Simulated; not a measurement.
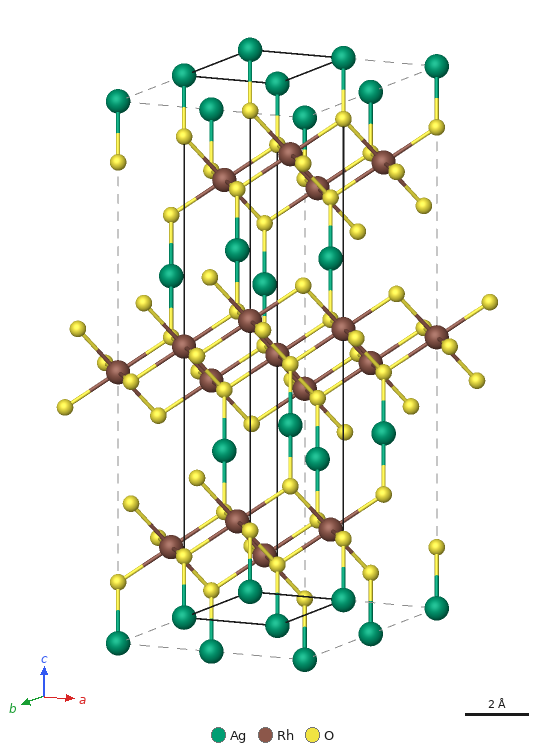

Drawn in the ball-and-stick manner and seen from a general direction. Solid lines give the conventional unit cell, repeated here 2×2×1 times. Some neighbours outside the box are added.

The composition is AgRhO2.

What is the name of this structure type?

Answer. Delafossite (3R) type.

What lies around Ag?

Answer. Each Ag has two O in a linear arrangement at about 2.1 Å. Some metal-metal contacts may not be counted.

What does the coordination shell of Rh look like?

Answer. Six O in a distorted octahedral arrangement at about 2.0 Å. Some metal-metal contacts may not be counted.

What is the topology of the bonding, in broad terms?

Answer. The bonds build a three-dimensional framework.

The cell started as a structure listed in the Materials Project. Earlier steps of the study may have refined or changed the cell and positions. It was run through an electronic-structure code as a DFT input.

Time and hardware: the LC-wPBE single point behind this (4 atoms in its input) needed 95 s of wall time on 2 threads of Arm Neoverse V1, with a peak memory of 1.9 GiB. The host was shared with other jobs. The program was a development build.
